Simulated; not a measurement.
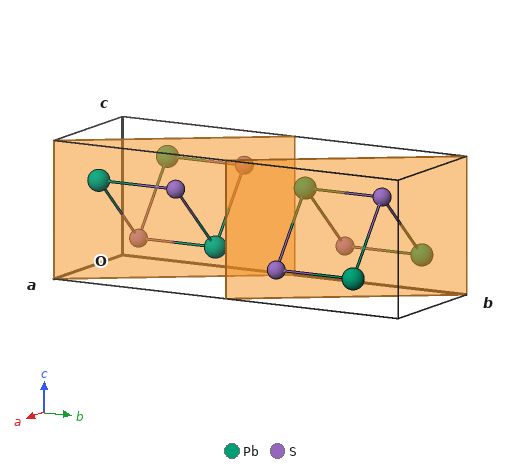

Every member of one family of equally spaced planes, hx + ky + lz = a whole number, that cuts the unit cell is shaded (one member passes through the origin O, touching the cell only at an edge or corner). Crystal: PbS, coordinates from a relaxation with DFT r2SCAN, scalar-relativistic, plane waves, PAW. The drawing is computed from the coordinates (standard cell, symmetry found to 0.002 Å).

a = 4.165 Å, b = 12.005 Å, c = 4.272 Å, α = 90.00°, β = 90.00°, γ = 90.00°.

### Index the planes.

(1 2 0); the opposite sign names the same planes. The member next to the origin meets the axes a at 1, b at 1/2, c never.

### What is the spacing?

d = 3.422 Å.

### Which atoms of the cell lie in these planes (within 0.03 Å)?

No atom.

Time and hardware: the r2SCAN cell relaxation behind this (4 atoms in its input) needed 2 min of wall time on one thread of Arm Neoverse V2, with a peak memory of 0.85 GiB. The host was shared, so the time is rough. The program was a development build.
